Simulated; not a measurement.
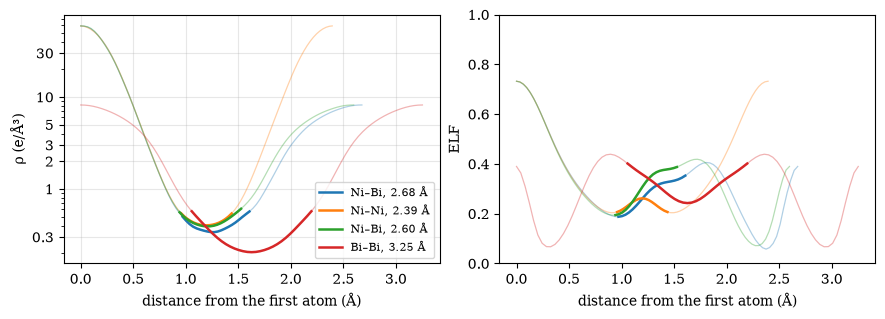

Figure 1: NiBi. Valence charge density (pseudo) and ELF along straight lines between neighbouring atoms. Thin, pale parts lie inside the atomic spheres.

Space group Cmcm; not relaxed (largest force 0.4 eV/Å); computed pressure about 43 GPa in this cell; computed without spin polarisation.

All numbers below come from DFT PBE, scalar-relativistic, plane waves, PAW.

In a PAW calculation such maps are meaningful between the atoms, not at the nuclei.

> What can be read from the curves?

Ni–Bi (2.68 Å): ρ is about 0.35 e/Å³ halfway; the ELF is about 0.30 at the midpoint.
Ni–Ni (2.39 Å): the density is about 0.4 e/Å³ at the midpoint; the ELF is about 0.25 at the midpoint (no shared electron pair shows on this line).
Ni–Bi (2.60 Å): ρ at the midpoint is about 0.41 e/Å³; the ELF is about 0.35 at the midpoint.
Bi–Bi (3.25 Å): ρ is about 0.21 e/Å³ halfway; the ELF is about 0.25 at the midpoint: no localised pair shows between them.

Time and hardware: the PBE single point behind this (4 atoms in its input) took 56 s (wall time) on one thread of Arm Neoverse V2. The host was shared, so the time is rough. The program was a development build.
